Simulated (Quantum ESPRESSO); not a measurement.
**CoSi₂: single-point calculation (part 2 of 2)**

Continued. System: CoSi₂ (3 atoms in the cell). Method: Kohn-Sham DFT of a periodic cell, PBEsol, DFT+U, GBRV 1.5 PBEsol, spin-polarised (Quantum ESPRESSO 7.5); cutoff 761.92 eV, 6×6×6 k-mesh, fermi-dirac of 0.05 eV, collinear spins. The structure derives from an entry of the Crystallography Open Database.

Geometry of the input (Å; fractional positions):
```
0.0000  2.6780  2.6780
2.6780  0.0000  2.6780
2.6780  2.6780  0.0000
Co 0.0000  0.0000  0.0000
Si 0.7500  0.7500  0.7500
Si 0.2500  0.2500  0.2500
```

**The program's output, continued**
```
     iteration # 16     ecut=    56.00 Ry     beta= 0.30
     Davidson diagonalization with overlap
     ethr =  2.48E-08,  avg # of iterations =  1.0

     total energy              =    -317.40492718 Ry
     estimated scf accuracy    <       0.00003579 Ry

     total magnetization       =     0.01 Bohr mag/cell
     absolute magnetization    =     0.01 Bohr mag/cell

     iteration # 17     ecut=    56.00 Ry     beta= 0.30
     Davidson diagonalization with overlap
     ethr =  2.48E-08,  avg # of iterations =  1.6

     total energy              =    -317.40493308 Ry
     estimated scf accuracy    <       0.00000052 Ry

     total magnetization       =    -0.00 Bohr mag/cell
     absolute magnetization    =     0.00 Bohr mag/cell

     iteration # 18     ecut=    56.00 Ry     beta= 0.30
     Davidson diagonalization with overlap
     ethr =  2.08E-09,  avg # of iterations =  1.6

     total energy              =    -317.40493336 Ry
     estimated scf accuracy    <       0.00000038 Ry

     total magnetization       =     0.00 Bohr mag/cell
     absolute magnetization    =     0.00 Bohr mag/cell

     iteration # 19     ecut=    56.00 Ry     beta= 0.30
     Davidson diagonalization with overlap
     ethr =  1.51E-09,  avg # of iterations =  1.0

     total energy              =    -317.40493341 Ry
     estimated scf accuracy    <       0.00000002 Ry

     total magnetization       =    -0.00 Bohr mag/cell
     absolute magnetization    =     0.00 Bohr mag/cell

     iteration # 20     ecut=    56.00 Ry     beta= 0.30
     Davidson diagonalization with overlap
     ethr =  6.44E-11,  avg # of iterations =  3.4

     total energy              =    -317.40493342 Ry
     estimated scf accuracy    <          4.8E-09 Ry

     total magnetization       =     0.00 Bohr mag/cell
     absolute magnetization    =     0.00 Bohr mag/cell

     iteration # 21     ecut=    56.00 Ry     beta= 0.30
     Davidson diagonalization with overlap
     ethr =  1.93E-11,  avg # of iterations =  1.5

     total energy              =    -317.40493342 Ry
     estimated scf accuracy    <          2.3E-09 Ry

     total magnetization       =     0.00 Bohr mag/cell
     absolute magnetization    =     0.00 Bohr mag/cell

     iteration # 22     ecut=    56.00 Ry     beta= 0.30
     Davidson diagonalization with overlap
     ethr =  9.08E-12,  avg # of iterations =  1.8

     total energy              =    -317.40493342 Ry
     estimated scf accuracy    <          1.2E-09 Ry

     total magnetization       =    -0.00 Bohr mag/cell
     absolute magnetization    =     0.00 Bohr mag/cell

     iteration # 23     ecut=    56.00 Ry     beta= 0.30
     Davidson diagonalization with overlap
     ethr =  4.64E-12,  avg # of iterations =  1.1

     Magnetic moment per site  (integrated on atomic sphere of radius R)
     atom   1 (R=0.253)  charge= 15.5307  magn=  0.0000
     atom   2 (R=0.253)  charge=  1.7249  magn= -0.0000
     atom   3 (R=0.253)  charge=  1.7249  magn= -0.0000

     End of self-consistent calculation

     =================== HUBBARD OCCUPATIONS ===================
     ------------------------ ATOM    1 ------------------------
     Tr[ns(  1)] (up, down, total) =   4.04626  4.04626  8.09251
     Atomic magnetic moment for atom   1 =   0.00000
     SPIN  1
     eigenvalues:
       0.764  0.764  0.764  0.877  0.877
     eigenvectors (columns):
      -0.000 -0.000  0.000  0.156  0.988
      -0.215  0.238  0.947 -0.000 -0.000
      -0.634  0.704 -0.321 -0.000 -0.000
       0.000  0.000 -0.000 -0.988  0.156
       0.743  0.669  0.000  0.000  0.000
     occupation matrix ns (before diag.):
       0.877 -0.000 -0.000  0.000  0.000
      -0.000  0.764 -0.000  0.000  0.000
      -0.000 -0.000  0.764  0.000  0.000
       0.000  0.000  0.000  0.877 -0.000
       0.000  0.000  0.000 -0.000  0.764
     SPIN  2
     eigenvalues:
       0.764  0.764  0.764  0.877  0.877
     eigenvectors (columns):
      -0.000 -0.000  0.000 -0.028 -1.000
      -0.203 -0.095  0.975  0.000  0.000
      -0.654  0.754 -0.063  0.000  0.000
       0.000  0.000 -0.000  1.000 -0.028
       0.728  0.650  0.215 -0.000 -0.000
     occupation matrix ns (before diag.):
       0.877 -0.000 -0.000  0.000  0.000
      -0.000  0.764 -0.000  0.000  0.000
      -0.000 -0.000  0.764  0.000  0.000
       0.000  0.000  0.000  0.877 -0.000
       0.000  0.000  0.000 -0.000  0.764

     Number of occupied Hubbard levels =    8.0925

 ------ SPIN UP ------------

          k = 0.0000 0.0000 0.0000 (  1837 PWs)   bands (ev):

   -81.3090 -44.7906 -44.7906 -44.7906  -0.4532   8.4729   8.4729   8.4729
    10.3941  10.3941  13.4137  16.1245  16.1245  16.1245  16.1308  16.1308
    16.1308  18.2962  18.2962  18.2962  20.9521  20.9521

          k = 0.1179 0.1179-0.1179 (  1844 PWs)   bands (ev):

   -81.3089 -44.7912 -44.7907 -44.7907  -0.0327   7.5447   8.6140   8.6140
    10.3077  10.3077  12.8114  14.4509  14.6304  14.6304  17.0211  17.0211
    17.6564  18.2373  18.2373  19.0024  22.9159  22.9159

          k = 0.2357 0.2357-0.2357 (  1853 PWs)   bands (ev):

   -81.3089 -44.7926 -44.7909 -44.7909   1.1918   5.4724   8.8491   8.8491
    10.3878  10.3878  10.9741  13.1268  13.1268  15.2296  16.2912  16.2912
    17.0322  20.6738  20.6738  21.3630  26.2336  26.2336

          k =-0.3536-0.3536 0.3536 (  1850 PWs)   bands (ev):

   -81.3089 -44.7933 -44.7910 -44.7910   2.8515   3.4173   8.9070   8.9070
    10.3822  10.7589  10.7589  12.2130  12.2130  15.2889  16.0831  16.0831
    17.0691  23.0207  23.0207  23.6795  25.1352  25.1937

          k = 0.2357 0.0000-0.0000 (  1840 PWs)   bands (ev):

   -81.3089 -44.7912 -44.7908 -44.7908   0.1075   7.6707   8.5210   8.5210
     9.8774  10.5338  13.3915  13.3915  13.8717  14.0253  16.3112  17.3584
    18.8970  18.8970  19.7009  19.7009  21.0035  23.6992

          k = 0.3536 0.1179-0.1179 (  1843 PWs)   bands (ev):

   -81.3089 -44.7922 -44.7911 -44.7911   1.0642   6.3182   8.6552   8.6793
     9.4486  10.6697  11.2095  12.3263  12.8692  14.5922  16.9380  17.9944
    18.0393  18.8311  21.9927  22.2297  23.2920  26.0194

          k =-0.2357-0.4714 0.4714 (  1831 PWs)   bands (ev):

   -81.3089 -44.7930 -44.7914 -44.7912   2.7200   4.2082   8.2936   8.9278
     9.5049  10.6063  10.7359  11.7764  11.9196  14.7723  17.0335  17.8393
    18.7821  19.7098  23.3173  23.8293  25.4258  25.5595

          k =-0.1179-0.3536 0.3536 (  1837 PWs)   bands (ev):

   -81.3089 -44.7928 -44.7915 -44.7910   2.1073   4.8981   7.9934   9.2045
    10.0195  10.0638  10.8274  11.6253  12.7295  15.0859  16.6008  17.1550
    19.3916  20.4790  20.8325  22.9392  25.4352  26.0531

          k = 0.0000-0.2357 0.2357 (  1841 PWs)   bands (ev):

   -81.3089 -44.7919 -44.7911 -44.7908   0.6567   6.6805   8.2405   9.0150
     9.9125  10.5152  11.6097  12.3870  14.3175  15.7650  15.9811  16.3871
    18.3008  19.1422  19.4956  22.0124  22.4534  26.1594

          k = 0.4714 0.0000-0.0000 (  1832 PWs)   bands (ev):

   -81.3089 -44.7926 -44.7913 -44.7913   1.7319   6.5678   7.8458   8.7457
     8.7457  10.8272  11.2165  11.4451  11.4451  14.1885  15.6459  20.5803
    20.5803  20.6628  21.1374  24.1017  24.1017  26.0497

          k =-0.1179-0.5893 0.5893 (  1823 PWs)   bands (ev):

   -81.3089 -44.7930 -44.7918 -44.7915   3.0801   5.5127   6.5930   8.7099
     8.9815  10.5708  10.6666  11.1707  11.3374  14.5061  16.4779  19.1457
    20.5607  22.0577  23.7379  24.3862  25.0049  26.6978

          k =-0.0000-0.4714 0.4714 (  1842 PWs)   bands (ev):

   -81.3088 -44.7925 -44.7924 -44.7913   3.6877   4.4639   6.4624   8.9827
     9.2728  10.0932  10.9518  11.1623  11.7956  14.7321  17.8217  19.1583
    19.2941  21.6313  21.7614  22.3330  25.5568  28.1446

          k =-0.7071 0.0000 0.0000 (  1804 PWs)   bands (ev):

   -81.3089 -44.7933 -44.7916 -44.7916   3.6319   5.4244   6.1378   9.0183
     9.0183  10.4921  10.5754  10.5754  10.9817  14.2662  15.5348  21.2262
    22.2537  22.2537  23.5329  24.8708  24.8708  28.2877

          k =-0.2357-0.4714 0.7071 (  1835 PWs)   bands (ev):

   -81.3089 -44.7927 -44.7917 -44.7912   2.2423   5.5889   7.6583   8.3652
     9.4640  10.3731  10.9046  11.3023  12.2196  15.3249  16.4499  17.8268
    19.6302  21.1347  22.3983  23.1408  24.7594  26.0071

          k =-0.1179-0.3536 0.5893 (  1828 PWs)   bands (ev):

   -81.3088 -44.7927 -44.7921 -44.7914   3.8711   4.1323   7.3100   7.6294
     9.8035  10.3677  10.6882  11.2247  11.7981  15.6413  16.3317  19.5002
    19.7925  20.5555  21.4019  24.9853  25.9346  26.8158

          k =-0.7071 0.2357 0.0000 (  1824 PWs)   bands (ev):

   -81.3089 -44.7929 -44.7920 -44.7916   4.0489   5.1786   5.9579   7.4594
     9.8617  10.4719  10.5775  10.8666  11.5640  15.1407  17.0454  17.9455
    21.1311  22.1494  23.5052  24.4924  25.5448  26.7118

 ------ SPIN DOWN ----------

          k = 0.0000 0.0000 0.0000 (  1837 PWs)   bands (ev):

   -81.3090 -44.7905 -44.7905 -44.7905  -0.4532   8.4729   8.4729   8.4729
    10.3941  10.3941  13.4137  16.1245  16.1245  16.1245  16.1308  16.1308
    16.1308  18.2962  18.2962  18.2962  20.9520  20.9520

          k = 0.1179 0.1179-0.1179 (  1844 PWs)   bands (ev):

   -81.3089 -44.7912 -44.7907 -44.7907  -0.0327   7.5447   8.6140   8.6140
    10.3077  10.3077  12.8114  14.4509  14.6304  14.6304  17.0211  17.0211
    17.6564  18.2372  18.2372  19.0024  22.9159  22.9159

          k = 0.2357 0.2357-0.2357 (  1853 PWs)   bands (ev):

   -81.3089 -44.7926 -44.7909 -44.7909   1.1918   5.4723   8.8491   8.8491
    10.3877  10.3877  10.9741  13.1268  13.1268  15.2295  16.2912  16.2912
    17.0322  20.6738  20.6738  21.3630  26.2335  26.2335

          k =-0.3536-0.3536 0.3536 (  1850 PWs)   bands (ev):

   -81.3089 -44.7933 -44.7910 -44.7910   2.8515   3.4173   8.9070   8.9070
    10.3822  10.7589  10.7589  12.2130  12.2130  15.2889  16.0831  16.0831
    17.0691  23.0207  23.0207  23.6795  25.1352  25.1937

          k = 0.2357 0.0000-0.0000 (  1840 PWs)   bands (ev):

   -81.3089 -44.7912 -44.7908 -44.7908   0.1075   7.6707   8.5210   8.5210
     9.8774  10.5338  13.3916  13.3916  13.8717  14.0253  16.3112  17.3584
    18.8970  18.8970  19.7009  19.7009  21.0035  23.6992

          k = 0.3536 0.1179-0.1179 (  1843 PWs)   bands (ev):

   -81.3089 -44.7922 -44.7911 -44.7911   1.0641   6.3182   8.6552   8.6793
     9.4486  10.6697  11.2095  12.3263  12.8692  14.5922  16.9380  17.9944
    18.0393  18.8310  21.9927  22.2297  23.2920  26.0194

          k =-0.2357-0.4714 0.4714 (  1831 PWs)   bands (ev):

   -81.3089 -44.7930 -44.7914 -44.7912   2.7200   4.2082   8.2936   8.9278
     9.5049  10.6063  10.7359  11.7764  11.9196  14.7723  17.0335  17.8393
    18.7821  19.7098  23.3173  23.8293  25.4258  25.5595

          k =-0.1179-0.3536 0.3536 (  1837 PWs)   bands (ev):

   -81.3089 -44.7928 -44.7915 -44.7910   2.1073   4.8981   7.9934   9.2045
    10.0195  10.0638  10.8274  11.6253  12.7295  15.0859  16.6008  17.1550
    19.3916  20.4790  20.8325  22.9392  25.4352  26.0531

          k = 0.0000-0.2357 0.2357 (  1841 PWs)   bands (ev):

   -81.3089 -44.7919 -44.7911 -44.7908   0.6567   6.6805   8.2405   9.0150
     9.9125  10.5152  11.6097  12.3870  14.3174  15.7650  15.9810  16.3871
    18.3007  19.1422  19.4956  22.0124  22.4534  26.1594

          k = 0.4714 0.0000-0.0000 (  1832 PWs)   bands (ev):

   -81.3089 -44.7926 -44.7913 -44.7913   1.7319   6.5678   7.8458   8.7457
     8.7457  10.8272  11.2165  11.4451  11.4451  14.1885  15.6459  20.5802
    20.5802  20.6628  21.1374  24.1017  24.1017  26.0497

          k =-0.1179-0.5893 0.5893 (  1823 PWs)   bands (ev):

   -81.3089 -44.7930 -44.7918 -44.7915   3.0801   5.5127   6.5930   8.7099
     8.9815  10.5708  10.6666  11.1707  11.3374  14.5061  16.4779  19.1457
    20.5607  22.0577  23.7379  24.3862  25.0049  26.6978

          k =-0.0000-0.4714 0.4714 (  1842 PWs)   bands (ev):

   -81.3088 -44.7925 -44.7924 -44.7913   3.6877   4.4639   6.4624   8.9828
     9.2727  10.0932  10.9518  11.1623  11.7955  14.7321  17.8217  19.1583
    19.2941  21.6313  21.7614  22.3330  25.5568  28.1446

          k =-0.7071 0.0000 0.0000 (  1804 PWs)   bands (ev):

   -81.3089 -44.7933 -44.7916 -44.7916   3.6319   5.4244   6.1378   9.0183
     9.0183  10.4921  10.5754  10.5754  10.9817  14.2662  15.5348  21.2262
    22.2537  22.2537  23.5329  24.8708  24.8708  28.2876

          k =-0.2357-0.4714 0.7071 (  1835 PWs)   bands (ev):

   -81.3089 -44.7926 -44.7917 -44.7912   2.2423   5.5889   7.6583   8.3652
     9.4640  10.3731  10.9046  11.3023  12.2196  15.3249  16.4499  17.8268
    19.6302  21.1347  22.3983  23.1408  24.7594  26.0071

          k =-0.1179-0.3536 0.5893 (  1828 PWs)   bands (ev):

   -81.3088 -44.7927 -44.7921 -44.7914   3.8711   4.1322   7.3100   7.6294
     9.8035  10.3677  10.6882  11.2247  11.7981  15.6413  16.3317  19.5002
    19.7925  20.5555  21.4018  24.9853  25.9346  26.8158

          k =-0.7071 0.2357 0.0000 (  1824 PWs)   bands (ev):

   -81.3089 -44.7929 -44.7920 -44.7916   4.0489   5.1786   5.9579   7.4594
     9.8617  10.4719  10.5775  10.8666  11.5640  15.1407  17.0454  17.9455
    21.1311  22.1494  23.5051  24.4924  25.5448  26.7118

     the Fermi energy is    12.7194 ev

!    total energy              =    -317.40493342 Ry
     estimated scf accuracy    <          4.8E-11 Ry
     smearing contrib. (-TS)   =      -0.00083550 Ry
     internal energy E=F+TS    =    -317.40409792 Ry

     The total energy is F=E-TS. E is the sum of the following terms:
     one-electron contribution =    -238.26812563 Ry
     hartree contribution      =     132.37507131 Ry
     xc contribution           =     -41.21665514 Ry
     ewald contribution        =    -170.40561008 Ry
     Hubbard energy            =       0.11122162 Ry

     total magnetization       =    -0.00 Bohr mag/cell
     absolute magnetization    =     0.00 Bohr mag/cell

     convergence has been achieved in  23 iterations

     Forces acting on atoms (cartesian axes, Ry/au):

     atom    1 type  1   force =    -0.00000000    0.00000000    0.00000000
     atom    2 type  2   force =     0.00000000   -0.00000000   -0.00000000
     atom    3 type  2   force =     0.00000000    0.00000000    0.00000000

     Total force =     0.000000     Total SCF correction =     0.000000

     Computing stress (Cartesian axis) and pressure

          total   stress  (Ry/bohr**3)                   (kbar)     P=      -55.57
  -0.00037774   0.00000000  -0.00000000          -55.57        0.00       -0.00
   0.00000000  -0.00037774   0.00000000            0.00      -55.57        0.00
  -0.00000000   0.00000000  -0.00037774           -0.00        0.00      -55.57

=------------------------------------------------------------------------------=
   JOB DONE.
=------------------------------------------------------------------------------=
```

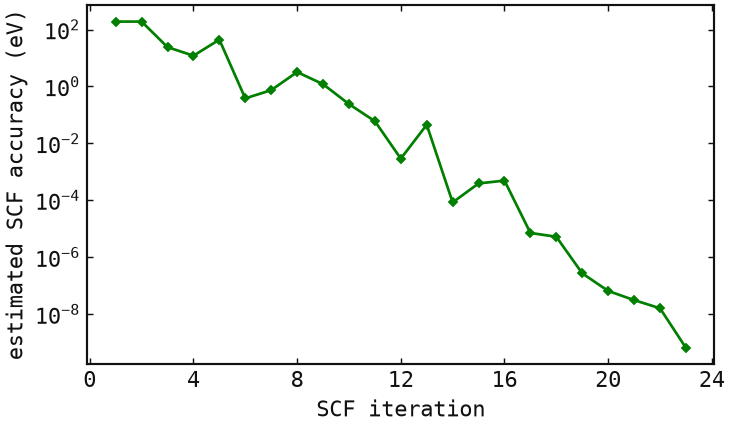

Fig. 1: Convergence of the self-consistent field: estimated SCF accuracy against the iteration. The field takes 23 iterations in all.

The PBEsol+U single point behind this (3 atoms in its input) took 33 s of wall time on 2 MPI ranks of Arm Neoverse V2. Launch command: `OMP_NUM_THREADS=1 mpirun -n 2 pw.x -nk 2 -in pw.in > pw.out`. The host was shared with other jobs.
